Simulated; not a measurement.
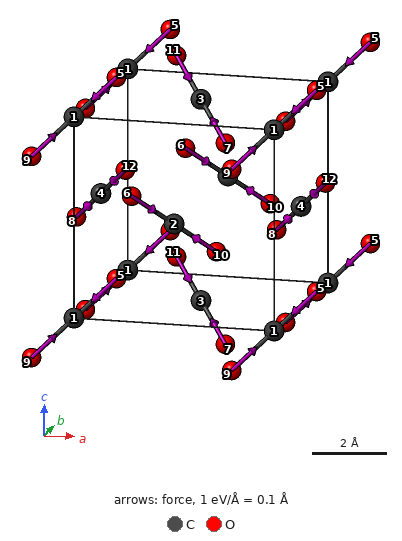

Starting geometry of solid CO2 (set up in Pa-3) with the computed forces as purple arrows. A ball-and-stick model of the cell of the calculation, seen slightly off an axis.

Method: DFT, PBE, plane-wave PAW, default files, scalar-relativistic, frozen cores.

The input:
```yaml
crystal:
  lattice:
    - [5.62, 0.0, 0.0]
    - [0.0, 5.62, 0.0]
    - [0.0, 0.0, 5.62]
  atoms:
    - { symbol: C, position: [0.0, 0.0, 0.0] }
    - { symbol: C, position: [0.5, 0.0, 0.5] }
    - { symbol: C, position: [0.5, 0.5, 0.0] }
    - { symbol: C, position: [0.0, 0.5, 0.5] }
    - { symbol: O, position: [0.167, 0.167, 0.167] }
    - { symbol: O, position: [0.333, 0.833, 0.667] }
    - { symbol: O, position: [0.667, 0.333, 0.833] }
    - { symbol: O, position: [0.833, 0.667, 0.333] }
    - { symbol: O, position: [0.833, 0.833, 0.833] }
    - { symbol: O, position: [0.667, 0.167, 0.333] }
    - { symbol: O, position: [0.333, 0.667, 0.167] }
    - { symbol: O, position: [0.167, 0.333, 0.667] }
kpoints:
  mp_grid: { grid: [4, 4, 4] }
scf:
  occupations: { method: fermi_dirac, width: 0.02 }
hamiltonian:
  xc: pbe
  pseudopotentials: { kind: paw, frozen_core: stored }
output:
  forces: true
  stress: true
  populations: true
  efg: { quadrupole_moments_barn: { O: -0.02558 } }
relax:
  f_tol: 0.02
  max_steps: 60
```

Run as
```bash
dft run input.yaml --threads 1 --pin off --max-ram 3072MiB --backend cpu --events-out ev --progress --plain --runs-dir out
```

Is this structure relaxed? If not, where do the atoms go?

Answer. It isn't relaxed: the largest force vector, on O atoms, is 9.97 eV/Å. The atoms end up moving mostly along the starting forces (cosine between the two patterns 1.00). The largest moves, 0.46 Å, are those of 8 atoms (O5, O6, O7, O8 and others). O5 goes along [−1 −1 −1]. C stays in place. The cell stays as it was. Some distances before and after: C1–O5 1.626 → 1.168 Å. The space group stays Pa-3 (No. 205). Over 4 accepted moves (6 points after the start) the energy falls by 2762 meV per atom. The largest force component goes from 5.8 to 0.011 eV/Å. The line search rejected the trial step at point 3 of the run, counted from 0. 1 step only repeated the SCF at the same geometry. The run took 20 s on 1 thread of Intel(R) Xeon(R) Platinum 8488C (Sapphire Rapids), with other jobs on the host, peak memory 0.46 GiB.
